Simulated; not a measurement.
The compound is CuRhO2 (space group R-3m, No. 166), taken as coordinates from a relaxation at fixed volume with DFT r2SCAN, scalar-relativistic, plane waves, PAW.

```
Cu Rh O
1.0
     2.99355    0.00000    0.00000
    -1.49678    2.59249    0.00000
     0.00000    0.00000   16.99966
Cu Rh O
3 3 6
Direct
  0.00000 0.00000 0.00000
  0.66667 0.33333 0.33333
  0.33333 0.66667 0.66667
  0.66667 0.33333 0.83333
  0.33333 0.66667 0.16667
  0.00000 0.00000 0.50000
  0.33333 0.66667 0.77246
  0.00000 0.00000 0.89421
  0.00000 0.00000 0.10579
  0.66667 0.33333 0.22754
  0.66667 0.33333 0.43912
  0.33333 0.66667 0.56088
```

Describe how the polyhedra about Rh are linked (bonds: O–Rh below 2.3 Å).

Rh: RhO6 octahedron, sharing edges with six neighbours.

They form layers of edge-sharing octahedra parallel to (001). Their corner atoms also have Cu as close neighbours (those links are not drawn).

Centre to centre across a shared edge: 2.99 Å.

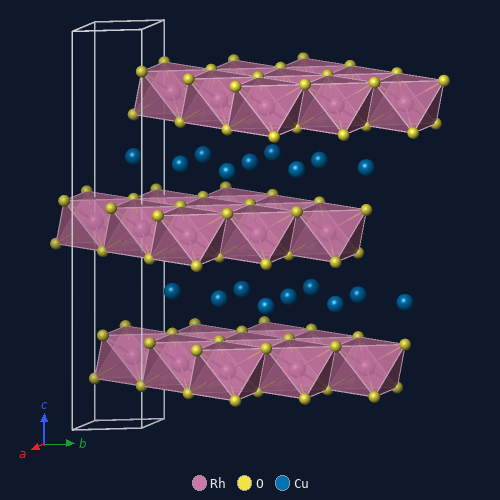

Polyhedra are drawn about Rh (bonds: O–Rh below 2.3 Å); other atoms are plain spheres.

Cost: the r2SCAN fixed-volume relaxation behind this (4 atoms in its input) needed 1.8 min of wall time on one thread of AMD EPYC 7R43 (Zen 3). Launch command: `dft run input.yaml --threads 1 --pin off --max-ram 2560MiB --backend cpu --events-out ev --progress --plain --runs-dir out`. The host was shared, and the program was a development build.
